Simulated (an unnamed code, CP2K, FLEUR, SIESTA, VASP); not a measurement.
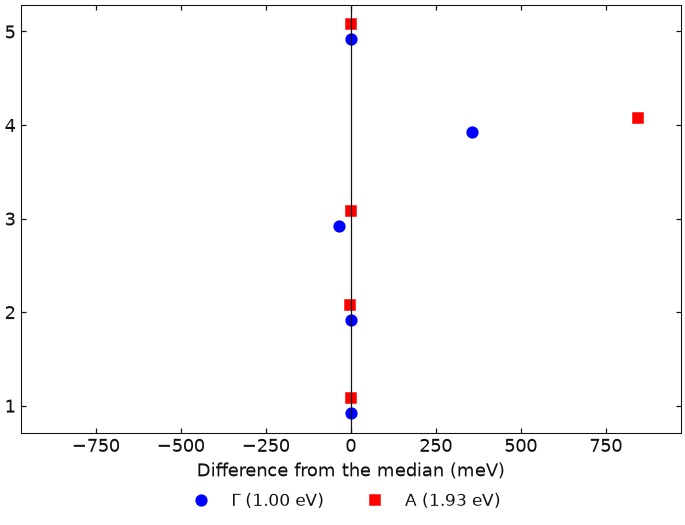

Lowest conduction level at each named k point, counted from the valence-band top at Γ, for wurtzite InP, space group P6_3mc, 4 atoms in the cell, volume scaled by a factor 0.94; a = 4.083 Å, c = 6.700 Å (hexagonal axes). Five programs ran PBE (no spin polarisation, no spin-orbit coupling) on the same cell and 7×7×4 k mesh. The plot shows each result less the median of the plane-wave and all-electron runs, which the legend gives.

Question: The programs are the unnamed code, CP2K, FLEUR, SIESTA and VASP. Which number lies farthest out, and which program is it likely to be?

Answer: Number 4, off by +844 meV at A; it is SIESTA (local basis). The numbers: 1 FLEUR; 2 VASP; 3 CP2K; 4 SIESTA; 5 the unnamed code.

The plane-wave and all-electron programs (FLEUR, the unnamed code and VASP) agree within 3 meV at these points. SIESTA departs by up to +844 meV (at A) and CP2K departs by up to −35 meV (at Γ).

```
program          kind  valence electrons  Γ (eV)  A (eV)
  FLEUR  all-electron                  –   1.004   1.933
   VASP   plane waves                 36   1.003   1.930
   CP2K   local basis                 36   0.968   1.933
 SIESTA   local basis                 36   1.360   2.775
 unnamed  plane waves                 36   1.002   1.931
```

Settings. all-electron, Fermi-Dirac smearing of 0.05 eV (FLEUR MaX-R8.1 (patched build s14)). VASP PAW PBE potentials, release 64 (In_d, P), 520 eV cutoff, Fermi-Dirac smearing of 0.05 eV (VASP 6.6.1). POTENTIAL_UZH In GTH-PBE-q13, P GTH-PBE-q5; TZVP-MOLOPT-PBE-GTH basis, Fermi-Dirac smearing of 0.05 eV (CP2K 2026.2). PseudoDojo 0.4 standard (PBE files), Fermi-Dirac smearing of 0.05 eV (SIESTA 5.4.2). PseudoDojo standard (PBE files), 952 eV cutoff, Fermi-Dirac smearing of 0.05 eV (unnamed code).

Spin-orbit coupling is left out, which matters for In. LDA, GGA and most meta-GGA functionals understate gaps. The usual form of InP is zincblende. SIESTA and CP2K: the basis of atomic orbitals isn't converged, which shifts gaps and empty levels. SIESTA: the basis has no polarisation orbitals.

Run times:

- unnamed code: 5.5 s of wall time on 2 threads of an Arm Neoverse V2, started by `dft run input.yaml --threads 2 --pin off --max-ram 5120MiB --backend cpu --events-out ev --progress --plain --runs-dir out`.
- CP2K: on 1 thread of an Arm Neoverse V1, started by `OMP_NUM_THREADS=1 cp2k.psmp -i inp_eos.inp -o inp_eos.out`.
- FLEUR: on 1 thread of an Intel Xeon Platinum 8488C (Sapphire Rapids), started by `inpgen -f crystal.txt -profile fastHighL; fleur`.
- SIESTA: on 1 thread of an Intel Xeon at 2.5 GHz (Skylake/Cascade Lake), started by `siesta InP.fdf > InP.out 2>&1`.
- VASP: on 1 core of an AMD EPYC 9R45 (Zen 5), started by `mpirun -np 1 vasp_std > vasp.out`.

Each time is that of a single run on a shared host, so it is rough. A time includes anything else that the run computed. The unnamed code was a development build.
